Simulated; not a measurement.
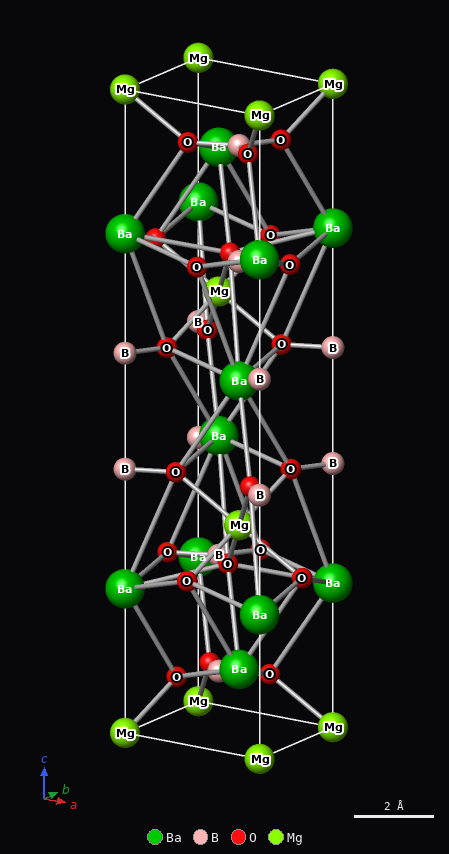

An orthographic ball-and-stick view of the structure, slightly off an axis. The frame is the conventional unit cell; atoms at its boundary are shown with their periodic copies. Cell: a = 5.38 Å, b = 5.38 Å, c = 16.64 Å, α = 90.00°, β = 90.00°, γ = 120.00°.

Note that this is a structure as deposited in the Crystallography Open Database, scaled to 102.2 % of the listed volume, and that it hasn't been relaxed. The program was used for an electronic-structure calculation on it.

### What is this?

The formula is Ba$_{2}$MgB$_{2}$O$_{6}$. It takes space group R-3m (No. 166) on a rhombohedral (trigonal R) lattice. One cell contains 6 Ba, 3 Mg, 6 B, 18 O, 33 atoms in all. Each B atom is coordinated by three O in a trigonal planar arrangement at about 1.4 Å. Each O atom is coordinated by four Ba, one B and one Mg (about 2.7 to 3.4 Å to Ba, 1.4 Å to B, 2.1 Å to Mg). The Mg atoms are each bonded to six O in an octahedral arrangement at about 2.1 Å. With all bonds counted the structure is a three-dimensional framework. Leaving out the bonds to Ba, what remains is MgB2O6 layers parallel to (001).

Results below were computed with an electronic-structure code, DFT, PAW plane waves, PBE; the settings were a kinetic-energy cutoff of 420 eV, k-points about 0.23 Å⁻¹ apart, Fermi-Dirac smearing of 0.1 eV, no spin polarisation.

### Metal or not?

An insulator at this level, with a gap of 4.79 eV on the k-mesh.

### What charge does Bader's analysis assign to each element?

Ba +1.56 e; Mg +1.76 e; B +2.31 e; O -1.58 e.

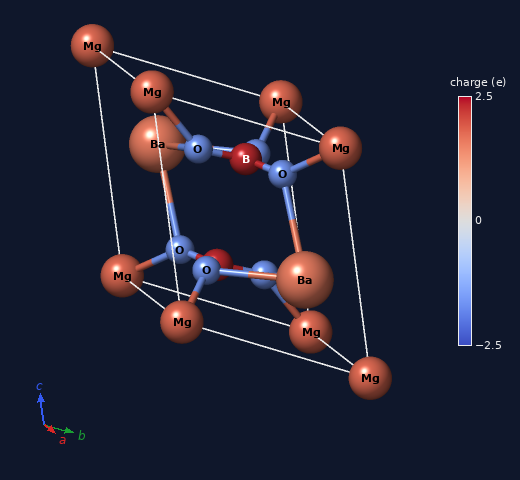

The atoms coloured by those charges. The run's cell of 11 atoms is drawn, so axes and origin can differ from the first picture.

### Does the calculation find this structure at rest?

No. The largest force is 0.22 eV/Å, on B. The pressure is 1.2 GPa, so the cell would expand.

Time and hardware: the run behind this (11 atoms in its input) took 1.9 min of wall time on one thread (processor not recorded). Command: `dft run input.yaml --threads 1 --pin off --max-ram 2560MiB --backend cpu --events-out ev --progress --plain --runs-dir out`. The program was a development build.
